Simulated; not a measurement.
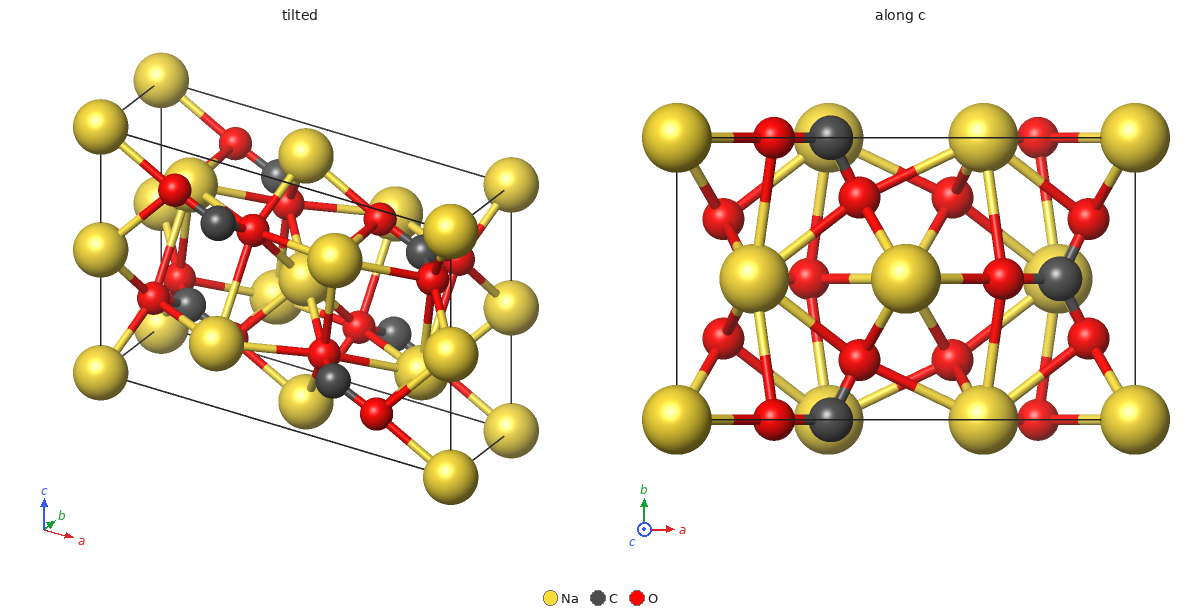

View slightly off an axis and along the c axis, drawn as a ball-and-stick model. The frame is the conventional unit cell; atoms at its boundary are shown with their periodic copies.

The cell measures a = 8.785 Å, b = 5.264 Å, c = 5.922 Å, α = 90.00°, β = 103.20°, γ = 90.00°.

A stick is drawn for C–O up to 1.65 Å, Na–O up to 3.02 Å (cut-off distances).

> What ratio of elements does the structure have?

Na$_{2}$CO$_{3}$. The cell holds 8 Na, 4 C, 12 O, counting shared atoms by their share.

> Lattice type?

Base-centred monoclinic.

> Describe the environment of the C atoms.

Three O in a trigonal planar arrangement at about 1.3 Å.

> How is O coordinated?

Five Na and one C (about 2.3 to 2.8 Å to Na, 1.3 Å to C).

> Does the bonding give isolated units, chains, sheets or a framework?

With all bonds counted the structure is a three-dimensional framework. Leaving out the bonds to Na, what remains is separate CO3 groups.

The starting point was a structure listed in the Materials Project. Earlier steps of the study may have refined or changed the cell and positions. An electronic-structure calculation with the program was run on it.

Time and hardware: the PBE single point behind this (12 atoms in its input) took 7.1 s of wall time on one thread of Arm Neoverse V2, with a peak memory of 0.41 GiB. The command was `dft run input.yaml --threads 1 --pin off --max-ram 2560MiB --backend cpu --events-out ev --progress --plain --runs-dir out`. The host was shared, so the time is rough. The program was a development build.
